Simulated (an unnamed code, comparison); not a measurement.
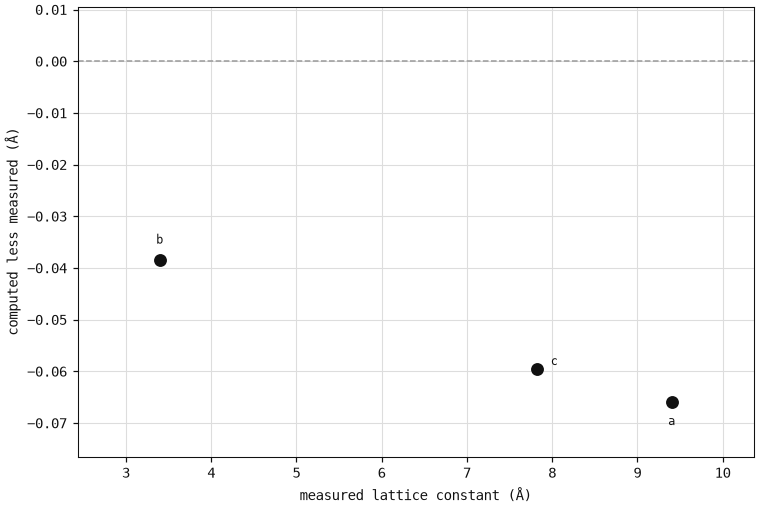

The plot gives the computed comparison of calculated and measured values of the lattice constant for NbAs₂ (monoclinic OsGe2-type), space group C2/m (No. 12). The deviations are plotted against the measured values.

Method: density functional and related methods for the ideal system with static nuclei, beside a published experiment (unnamed code).

- method: PBE+D3(BJ)
- wave cutoff: 420 eV
- k mesh: 12x12x6

The measurement: powder XRD, Rietveld refinement; powder.

How well does the calculation follow the measurement?

The mean deviation, computed less measured, is −0.055 Å and the mean absolute deviation 0.055 Å; every computed value is too low.

Keep in mind: about the measurement of a: possible arsenic vacancies in the samples; measurement temperature not stated; same cell edge in the same C2/m setting; measured at unstated temperature, computed with static nuclei; about the measurement of b: possible arsenic vacancies in the samples; measurement temperature not stated; same cell edge along the unique axis; measured at unstated temperature, computed with static nuclei; about the measurement of c: possible arsenic vacancies in the samples; measurement temperature not stated; same cell edge in the same C2/m setting; measured at unstated temperature, computed with static nuclei.

Notes kept with the whole set of runs made for this paper; some concern runs or levels that aren't shown here:
- Warning in the output of PBE, cutoff lowered to 240 eV probe on 6×6×4, PBE, cutoff lowered to 240 eV relax on 12×12×6, PBE, cutoff lowered to 240 eV tightm on 12×12×6: Warning: basis.ecutwfc = 240 eV is below the records' recommended 420 eV, and the density's cutoff is lower with it unless basis.ecutrho_ratio is high enough to keep the records' density cutoff: compare with a run at a higher cutoff
- The levels marked 'coarse k mesh' or 'cutoff lowered' are unconverged on purpose, to show what the saving costs.
- The runs used are flagged as follows: the cutoff lies below the one recommended for the datasets (PBE, cutoff lowered to 240 eV probe on 6×6×4, PBE, cutoff lowered to 240 eV relax on 12×12×6, PBE, cutoff lowered to 240 eV tightm on 12×12×6).
- The levels differ in their occupations: smearing of 0.15 eV for PBE, coarse k mesh, PBE, cutoff lowered to 240 eV, PBE, PBEsol; smearing of 0.1 eV for LDA, PBE+D3(BJ), r2SCAN.

Wall-clock times with 6 atoms in the input, where recorded: PBEsol single point, 3.6 s on 4 threads; PBE single point (2 runs), 3.4 to 6.8 s each on 2 threads; PBE+D3(BJ) cell relaxation, 92 s on 4 threads; PBE cell relaxation (5 runs), 23 s to 7.1 min each on 2 to 4 threads; PBEsol cell relaxation (2 runs), 1.8 to 2.2 min each on 4 threads; LDA cell relaxation, 2.1 min on 4 threads; r2SCAN cell relaxation, 3.7 min on 4 threads. They ran on various Arm Neoverse and Intel Xeon processors. Launch command of the longest: `dft run input.yaml --threads 2 --pin off --max-ram 5120MiB --backend cpu --events-out ev --progress --plain --runs-dir out`. The times give a sense of scale, and aren't a controlled comparison. The hosts were shared with other jobs. The unnamed code was a development build.
